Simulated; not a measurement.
# From VS2 to VSe2

System: VS2 (3 atoms in the cell).
Method of the first run: DFT PBEsol, scalar-relativistic, plane waves, PAW, spin-polarised.
System of the second run: VSe2 (P-3m1, 3 atoms in the cell).

On the first run: The structure derives from a Materials Project entry. On the second run: The structure was made by swapping elements on the sites of another compound; it need not be a known phase. It belongs to a series of runs on one base structure; here: S -> Se on all its sites, cell and atoms relaxed. Text and figures count atoms from 1; the logs count them from 0 in places.

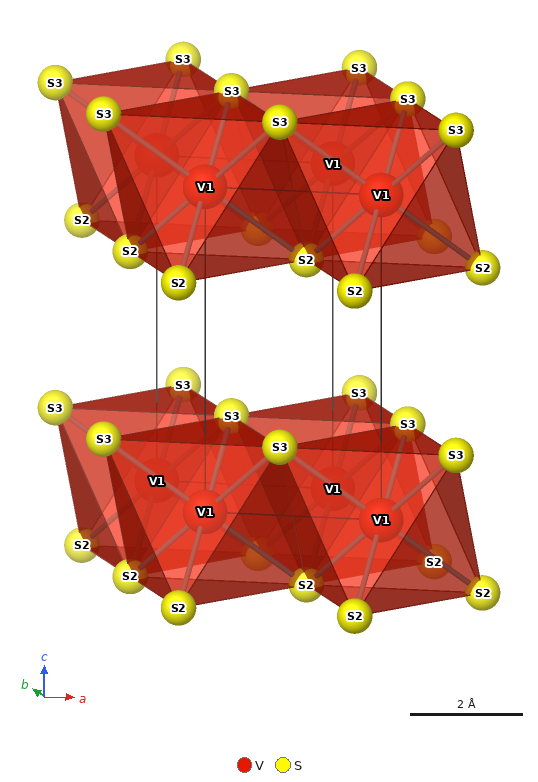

**Figure 1.** The input geometry (polyhedral view of the cell of the calculation, seen slightly off an axis; polyhedra are completed across the faces of the cell; atoms are numbered from 1 in the order of the input).

**The input, the first run**
```yaml
crystal:
  lattice:
    - [3.2696652275, 0.0, 0.0]
    - [-1.6348326138, 2.8316131489, 0.0]
    - [0.0, 0.0, 5.93307177]
  atoms:
    - { symbol: V, position: [0.0, 0.0, 0.0], spin: -0.59 }
    - { symbol: S, position: [0.66666667, 0.33333333, 0.76062333] }
    - { symbol: S, position: [0.33333333, 0.66666667, 0.23937667] }
basis:
  ecutwfc: 420
kpoints:
  mp_grid: { grid: [15, 15, 8] }
hamiltonian:
  xc: pbesol
scf:
  occupations: { method: gaussian, width: 0.1 }
output:
  forces: true
  stress: true
  eigenvalues: true
  populations: true
magnetization:
  spin_polarized: true
relax:
  adjacent_minimum: "off"
  f_tol: 0.005
  max_steps: 80
  cell: { stress_tol: 0.05 }
```

Hardware: 1 thread of an x86-64 CPU, shared host.

**Output, shortened to warnings, some set-up lines, iterations and results (the first run)**
```
WARN: the starting moments were not kept: the SCF closed with an absolute magnetisation of 5.4e-6 μB, where they sum to 0.59 μB in size (1 site). That is at most 0.1 of that sum. Measured as dr2_m measures the in/out step, that magnetisation stands 1.3e-11 eV from none, at or under the dr2_threshold of 3.0e-7 eV: it is no larger than a step whose dr2_m would equal this threshold. The system may …
Basis set: ecut = 420 eV, 1087 PW (Γ), exchange–correlation on 48×48×80 points (8 copies of the dense FFT grid, shifted against one another)
Symmetry: 12 space group operations
k-points: 192 of 1800
Initial density: superposition of atomic densities (chi_scale 0.1, normalization cell, long waves kept (reshape's long-wave potential 0.05 eV rms))
[...]
SCF iter   1: F=—  HF=-4658.694796 eV  |F-HF|=—  |Δ(HF+E_count)|=         —  Δρ=2.82e-2 (↑2.67e-2 ↓2.82e-2)  dr2=2.22e0  dr2_m=8.44e-3  M=-0.512 μB ∫|m|=0.586 μB  β_m=0.30  …
SCF iter   2: F=—  HF=-4657.989246 eV  |F-HF|=—  |Δ(HF+E_count)|=   7.06e-1  Δρ=1.64e-2 (↑1.64e-2 ↓1.55e-2)  dr2=1.38e0  dr2_m=3.84e-3  M=-0.523 μB ∫|m|=0.609 μB  β_m=0.46  …
SCF iter   3: F=—  HF=-4657.870183 eV  |F-HF|=—  |Δ(HF+E_count)|=   1.19e-1  Δρ=9.93e-3 (↑9.84e-3 ↓9.93e-3)  dr2=9.31e-1  dr2_m=1.11e-3  M=-0.527 μB ∫|m|=0.634 μB  β_m=0.73  …
SCF iter   4: F=—  HF=-4657.826731 eV  |F-HF|=—  |Δ(HF+E_count)|=   4.35e-2  Δρ=4.52e-3 (↑4.52e-3 ↓4.37e-3)  dr2=1.20e-1  dr2_m=8.28e-5  M=-0.526 μB ∫|m|=0.651 μB  β_m=0.77  …
SCF iter   5: F=—  HF=-4657.794085 eV  |F-HF|=—  |Δ(HF+E_count)|=         —  Δρ=4.47e-3 (↑4.47e-3 ↓4.05e-3)  dr2=5.06e-2  dr2_m=3.74e-5  M=-0.536 μB ∫|m|=0.670 μB  β_m=0.77  …
[... 74 lines ...]
SCF iter   7: F=—  HF=-4657.926329 eV  |F-HF|=—  |Δ(HF+E_count)|=   6.95e-8  Δρ=7.24e-7 (↑7.24e-7 ↓7.02e-7)  dr2=1.70e-9  dr2_m=6.36e-14  M=-0.000 μB ∫|m|=0.000 μB  β_m=0.86  …
SCF iter   8: F=—  HF=-4657.926329 eV  |F-HF|=—  |Δ(HF+E_count)|=   5.24e-9  Δρ=7.57e-8 (↑7.57e-8 ↓6.83e-8)  dr2=1.56e-11  dr2_m=6.83e-15  M=-0.000 μB ∫|m|=0.000 μB  β_m=0.88 …
SCF iter   9: F=-4657.926329 eV  HF=-4657.926329 eV  |F-HF|=6.37e-12  |Δ(HF+E_count)|=  1.46e-11  Δρ=4.12e-8 (↑3.81e-8 ↓4.12e-8)  dr2=6.28e-12  dr2_m=1.25e-15  M=-0.000 μB …
SCF 7 converged in 9 iterations: F = -4657.926329 eV  dr2 = 6.28e-12
relax step   7: F+E_penalty+E_count = -4657.92632881 eV  Δ(F+E_penalty+E_count) = +7.159e-4 eV  max|allowed force component| = 6.644e-4 eV/Å  Δτ_max = 0.0000 Å  P = -0.001 …
basis re-selected at this cell: Δ(F+E_penalty+E_count) = +7.159e-4 eV, ΔP = +0.001 GPa vs the last step (what re-selecting the basis moved, of the pressure what is left beyond the Pulay correction that the steps carried, after the strain that the cell walked since its last selection, with what the …
SCF converged after 9 iterations
Magnetization: -0.0000 μB (12.5000 up, 12.5000 down)
Absolute magnetization: 0.0000 μB (∫|ρ↑−ρ↓|, with the PAW one-centre terms)
Spin contamination: 0.0000 ħ² per cell (⟨S²⟩ above its minimum at these occupations)
Per-site moments (μB) at R_I (Å): [(-1.0822095467019173e-7, 0.9589158456601135), (9.540523912089671e-9, 0.9589158456601137), (9.54052382727351e-9, 0.9589158456601135)]
Free energy (F): -4657.926329 eV
Harris-Foulkes:  -4657.926329 eV  (|F-HF|=6.37e-12)
Internal energy: -4657.917567 eV  (E = F + TS)
E sigma→0 (E₀):  -4657.921948 eV
Entropy (-TS):   -0.008762 eV (-2.921 meV/atom)
Fermi energy:    9.923933 eV
--- Per-component energies (eV) ---
  E_band       = -205.460170
  E_kinetic    = 551.346635
  E_local      = -1920.972371  (includes V_loc(G=0)·N_el)
  E_nonlocal   = 11.989108
  E_hartree    = 849.654959
  E_xc         = -322.838474
  E_vxc        = -341.094620  (∫ρ·V_xc dr)
  E_paw        = -2253.937831  (= ΣΔE_a)
  E_vpaw       = -206.039223  (= ΣTr[D̂ρ^β])
  E_aug_tail   = 0.000253  (compensation charges beyond the density's cutoff)
  E_ewald      = -1573.433424
  E_core_change = 0.273578  (= ΣΔE_core)
  E_smearing   = -0.008762  (= −TS)
  E_closure    = -0.000000  (closes the sum)
  Σ components = -4657.926329   (vs F -4657.926329, Δ=0.00e0)
--- Forces (eV/Å), atoms counted from 1 ---
  atom   1  V      0.00000000    -0.00000000     0.00000000
  atom   2  S     -0.00000000     0.00000000    -0.00066441
  atom   3  S      0.00000000    -0.00000000     0.00066441
  max |Σ_I F_I| component: 7.23e-31 eV/Å
--- Stress (GPa, compression-positive) ---
        0.001239       0.000000      -0.000000
        0.000000       0.001239       0.000000
       -0.000000       0.000000      -0.004334
  P = ⅓ Tr σ = -0.0006 GPa (-0.006 kbar)
--- Relaxed structure (6 steps of the walk, 6 accepted, 1 SCFs on fresh bases) ---
  F+E_penalty+E_count = -4657.92632881 eV   max|allowed force component| = 6.644e-4 eV/Å   (the final SCF, on the basis selected at the relaxed cell)
[...]
```

For the second run the input was changed thus:
```diff
-    - [3.2696652275, 0.0, 0.0]
-    - [-1.6348326138, 2.8316131489, 0.0]
-    - [0.0, 0.0, 5.93307177]
+    - [3.2978722483, 0.0, 0.0]
+    - [-1.6489361241, 2.8560411455, 0.0]
+    - [0.0, 0.0, 6.0757164638]
-    - { symbol: V, position: [0.0, 0.0, 0.0], spin: -0.59 }
-    - { symbol: S, position: [0.66666667, 0.33333333, 0.76062333] }
-    - { symbol: S, position: [0.33333333, 0.66666667, 0.23937667] }
+    - { symbol: V, position: [0.0, 0.0, 0.0], spin: 0.51 }
+    - { symbol: Se, position: [0.6666666667, 0.3333333333, 0.7459273319] }
+    - { symbol: Se, position: [0.3333333333, 0.6666666667, 0.2540726681] }
-  f_tol: 0.005
-  max_steps: 80
-  cell: { stress_tol: 0.05 }
+  f_tol: 0.01
+  max_steps: 60
+  cell: { stress_tol: 0.1 }
```

Predict how the results change.

The total energies belong to different systems, so their difference says nothing on which is more stable or more accurate. The volume per atom goes from 16.27 to 19.01 Å³. The SCF takes 59 iterations over all geometry steps against 70.

**Output, shortened to warnings, some set-up lines, iterations and results (the second run)**
```
WARN: the starting moments were not kept: the SCF closed with an absolute magnetisation of 1.8e-5 μB, where they sum to 0.51 μB in size (1 site). That is at most 0.1 of that sum. Measured as dr2_m measures the in/out step, that magnetisation stands 1.7e-10 eV from none, at or under the dr2_threshold of 1.0e-7 eV: it is no larger than a step whose dr2_m would equal this threshold. The system may …
Basis set: ecut = 420 eV, 1125 PW (Γ), exchange–correlation on 48×48×90 points (8 copies of the dense FFT grid, shifted against one another)
Symmetry: 12 space group operations
k-points: 192 of 1800
Initial density: superposition of atomic densities (chi_scale 0.1, normalization cell, long waves kept (reshape's long-wave potential 0.07 eV rms))
[...]
SCF iter   1: F=—  HF=-13736.352699 eV  |F-HF|=—  |Δ(HF+E_count)|=         —  Δρ=2.64e-2 (↑2.51e-2 ↓2.64e-2)  dr2=5.95e0  dr2_m=4.63e-3  M=0.415 μB ∫|m|=0.510 μB  β_m=0.30  …
SCF iter   2: F=—  HF=-13736.475152 eV  |F-HF|=—  |Δ(HF+E_count)|=   1.22e-1  Δρ=2.21e-2 (↑2.09e-2 ↓2.21e-2)  dr2=4.68e0  dr2_m=2.75e-3  M=0.405 μB ∫|m|=0.508 μB  β_m=0.42  …
SCF iter   3: F=—  HF=-13735.926664 eV  |F-HF|=—  |Δ(HF+E_count)|=   5.48e-1  Δρ=9.62e-3 (↑9.62e-3 ↓8.35e-3)  dr2=6.12e-1  dr2_m=7.92e-4  M=0.368 μB ∫|m|=0.488 μB  β_m=0.58  …
SCF iter   4: F=—  HF=-13735.787028 eV  |F-HF|=—  |Δ(HF+E_count)|=   1.40e-1  Δρ=6.44e-3 (↑6.44e-3 ↓5.60e-3)  dr2=1.31e-1  dr2_m=2.17e-4  M=0.355 μB ∫|m|=0.473 μB  β_m=0.79  …
SCF iter   5: F=—  HF=-13735.882474 eV  |F-HF|=—  |Δ(HF+E_count)|=         —  Δρ=4.42e-3 (↑4.42e-3 ↓2.59e-3)  dr2=2.23e-2  dr2_m=4.54e-3  M=0.280 μB ∫|m|=0.378 μB  β_m=0.79  …
[... 59 lines ...]
SCF iter   5: F=—  HF=-13735.886634 eV  |F-HF|=—  |Δ(HF+E_count)|=   1.16e-6  Δρ=3.11e-7 (↑3.11e-7 ↓2.68e-7)  dr2=1.01e-10  dr2_m=6.25e-12  M=-0.000 μB ∫|m|=0.000 μB  …
SCF iter   6: F=—  HF=-13735.886634 eV  |F-HF|=—  |Δ(HF+E_count)|=  3.27e-10  Δρ=1.42e-7 (↑1.42e-7 ↓1.21e-7)  dr2=1.74e-11  dr2_m=3.94e-12  M=-0.000 μB ∫|m|=0.000 μB  …
SCF iter   7: F=-13735.886634 eV  HF=-13735.886634 eV  |F-HF|=8.00e-11  |Δ(HF+E_count)|=  6.55e-11  Δρ=1.69e-7 (↑1.69e-7 ↓1.28e-7)  dr2=8.55e-11  dr2_m=2.39e-13  M=-0.000 μB …
SCF 5 converged in 7 iterations: F = -13735.886634 eV  dr2 = 8.55e-11
relax step   5: F+E_penalty+E_count = -13735.88663403 eV  Δ(F+E_penalty+E_count) = +2.948e-5 eV  max|allowed force component| = 3.280e-3 eV/Å  Δτ_max = 0.0000 Å  P = +0.009 …
basis re-selected at this cell: Δ(F+E_penalty+E_count) = +2.948e-5 eV, ΔP = +0.000 GPa vs the last step (what re-selecting the basis moved, of the pressure what is left beyond the Pulay correction that the steps carried, after the strain that the cell walked since its last selection, with what the …
SCF converged after 7 iterations
Magnetization: -0.0000 μB (22.5000 up, 22.5000 down)
Absolute magnetization: 0.0000 μB (∫|ρ↑−ρ↓|, with the PAW one-centre terms)
Spin contamination: 0.0000 ħ² per cell (⟨S²⟩ above its minimum at these occupations)
Per-site moments (μB) at R_I (Å): [(-4.552119483326456e-6, 1.0137011370116975), (2.876822553349733e-7, 1.0137011370116977), (2.876822553153391e-7, 1.0137011370116975)]
Free energy (F): -13735.886634 eV
Harris-Foulkes:  -13735.886634 eV  (|F-HF|=8.00e-11)
Internal energy: -13735.875979 eV  (E = F + TS)
E sigma→0 (E₀):  -13735.881306 eV
Entropy (-TS):   -0.010655 eV (-3.552 meV/atom)
Fermi energy:    11.493579 eV
--- Per-component energies (eV) ---
  E_band       = -888.637236
  E_kinetic    = 574.814771
  E_local      = -5854.497088  (includes V_loc(G=0)·N_el)
  E_nonlocal   = -1229.046143
  E_hartree    = 2872.255528
  E_xc         = -337.279614
  E_vxc        = -362.541114  (∫ρ·V_xc dr)
  E_paw        = -4822.135279  (= ΣΔE_a)
  E_vpaw       = 238.122545  (= ΣTr[D̂ρ^β])
  E_aug_tail   = -0.000953  (compensation charges beyond the density's cutoff)
  E_ewald      = -4942.153780
  E_core_change = 2.166580  (= ΣΔE_core)
  E_smearing   = -0.010655  (= −TS)
  E_closure    = 0.000000  (closes the sum)
  Σ components = -13735.886634   (vs F -13735.886634, Δ=0.00e0)
--- Forces (eV/Å), atoms counted from 1 ---
  atom   1  V      0.00000000    -0.00000000     0.00000000
  atom   2  Se    -0.00000000    -0.00000000     0.00328038
  atom   3  Se     0.00000000     0.00000000    -0.00328038
  max |Σ_I F_I| component: 3.47e-18 eV/Å
--- Stress (GPa, compression-positive) ---
       -0.003930       0.000000      -0.000000
        0.000000      -0.003930       0.000000
        0.000000       0.000000       0.036208
  P = ⅓ Tr σ = 0.0094 GPa (0.094 kbar)
--- Relaxed structure (4 steps of the walk, 3 accepted, 1 SCFs on fresh bases) ---
  F+E_penalty+E_count = -13735.88663403 eV   max|allowed force component| = 3.280e-3 eV/Å   (the final SCF, on the basis selected at the relaxed cell)
[...]
```

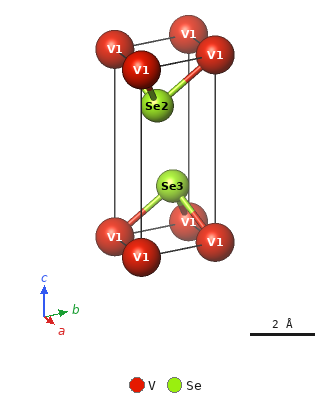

**Figure 2.** The input structure of the second run (ball-and-stick view of the cell of the calculation, seen slightly off an axis; atoms are numbered from 1 in the order of the input).

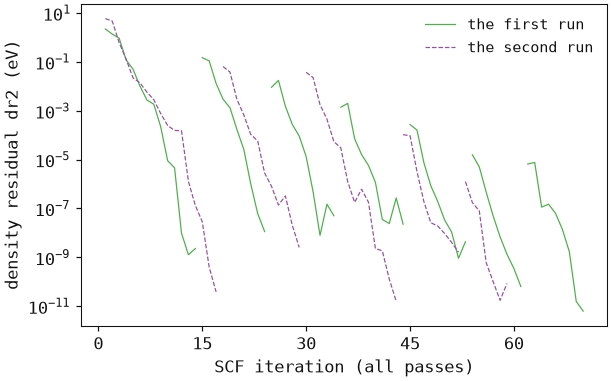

**Figure 3.** Convergence of the two runs: density residual dr2 against the SCF iteration. A break in a curve parts two SCF passes. The first run takes 70 iterations in all, and the second run takes 59.

**The two runs side by side**

```csv
quantity,the first run,the second run
outcome,converged,converged
free energy per atom (eV),−1552.6421,−4578.6289
"energy per atom, smearing taken to zero (eV)",−1552.6406,−4578.6271
gap on the mesh (eV),0.00,0.00
net moment of the cell (μB),0.00,0.00
absolute moment of the cell (μB),0.00,0.00
pressure (GPa),0.00,0.01
volume per atom (Å³),16.27,19.01
largest force (eV/Å),0.001,0.003
SCF iterations,70,59
irreducible k-points,192,192
wall time (shared host),90 s,1.9 min
```

For both runs: Warnings: some starting moments were not kept.
